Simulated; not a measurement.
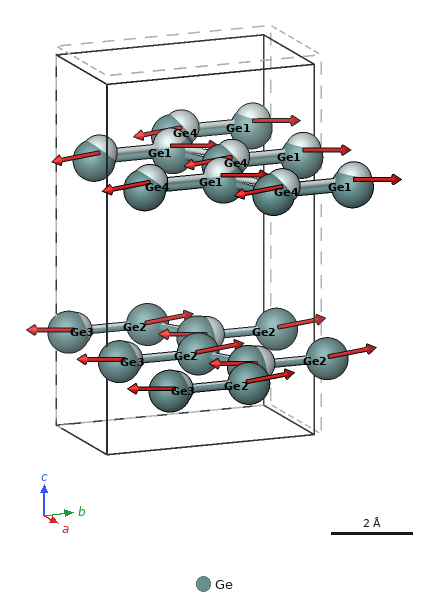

A symmetric starting cell of Ge (made from another compound by putting Ge in place of C), drawn pale, and a changed version of it, drawn solid. The red arrows show how the atoms are displaced (without the part that the change of the cell carries along), magnified 10 times. Besides, the cell is strained by +0.2 % along a, −2.3 % along c, −3.3 % along b (volume −5.3 %). A ball-and-stick model of the conventional cell (2 times the calculation's cell), repeated 2 × 1 × 1 with one cell outlined, seen slightly off an axis. Lengths and directions refer to the drawn axes.

All numbers below come from DFT PBEsol, scalar-relativistic, plane waves, PAW. (plane-wave cutoff 420 eV; k-point mesh 14 × 14 × 6; occupations gaussian; smearing width 0.1 eV; no spin polarisation)

**How are the atoms displaced, and what does the calculation give?**

Atoms are displaced by 0.13 Å relative to the cell: Ge2 0.13 Å along +b. No relaxation follows. The starting cell wasn't computed here and needn't be at equilibrium, so pressure and forces aren't due to the change alone. Near-neighbour distances before and after: Ge–Ge 1.911 → 1.787 to 2.108 Å. The space group stays Cmme (No. 67). The pressure is 98.5 GPa (not all of it need come from the change, since the unchanged cell can be under pressure at this level too). The principal stresses (compression positive) are 211.4 GPa along a, 84.8 GPa along b, −0.8 GPa along c. The largest forces, 9.7 eV/Å, act on Ge1, Ge2, Ge3 and Ge4; on Ge1 it points along −b. The forces point straight back along the displacements (cosine −1.00).

The PBEsol single point behind this (4 atoms in its input) needed 54 s on one thread (processor not recorded). The program was a development build.
